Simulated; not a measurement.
Read the following structure.

```
CELL_PARAMETERS angstrom
3.92528 0.00000 0.00000
-1.96264 3.39939 0.00000
0.00000 0.00000 16.32644
ATOMIC_POSITIONS crystal
Ge 0.00000 0.00000 0.00000
Sb 0.33333 0.66667 0.54586
Sb 0.66667 0.33333 0.45414
Sb 0.66667 0.33333 0.78736
Sb 0.33333 0.66667 0.21264
Te 0.33333 0.66667 0.90322
Te 0.66667 0.33333 0.09678
Te 0.00000 0.00000 0.68674
Te 0.00000 0.00000 0.31326
```

Summarise the structure in words.

It has the composition GeSb$_{4}$Te$_{4}$. Its lattice is primitive hexagonal, its space group P-3m1 (No. 164). The cell has 9 atoms, namely 1 Ge, 4 Sb, 4 Te. About every Ge there are six Te in an octahedral arrangement at 2.76 Å. Sb takes two kinds of site: 2d with three Sb and three Te in a distorted octahedral arrangement (2.72 Å to Sb, 3.23 Å to Te); 2d with six Te in a distorted octahedral arrangement at 2.80 to 2.95 Å. Te takes two kinds of site: 2d with three Ge and three Sb in a distorted octahedral arrangement (2.76 Å to Ge, 2.95 Å to Sb); 2c with six Sb in a distorted octahedral arrangement at 2.80 to 3.23 Å. The bonds build a three-dimensional framework.

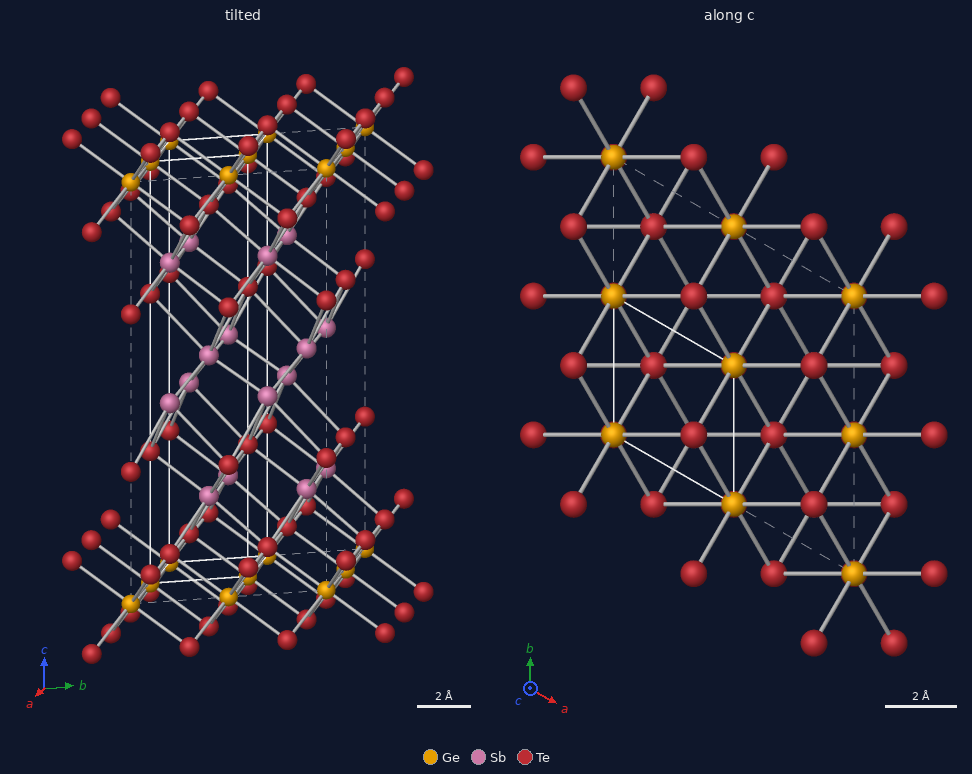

This ball-and-stick model is shown slightly off an axis and along the c axis. The solid box is one conventional unit cell, and 2×2×1 cells are shown. A few atoms beyond the faces are included.

Starting structure: a structure listed in the Materials Project. The cell was then strained or its atoms displaced on purpose. The program was used for an electronic-structure calculation on it.

At this level of theory the run's own cell isn't at rest (compressed, at 18 GPa and force components up to 1.6 eV/Å), so its distances can differ from those at equilibrium, the more so the softer the solid.

Time and hardware: the PBEsol single point behind this (9 atoms in its input) took 55 s of wall time on 2 threads of Arm Neoverse V1, with a peak memory of 1.1 GiB. Launch command: `dft run input.yaml --threads 2 --pin off --max-ram 5120MiB --backend cpu --events-out ev --progress --plain --runs-dir out`. The host was shared, so the time is rough. The program was a development build.
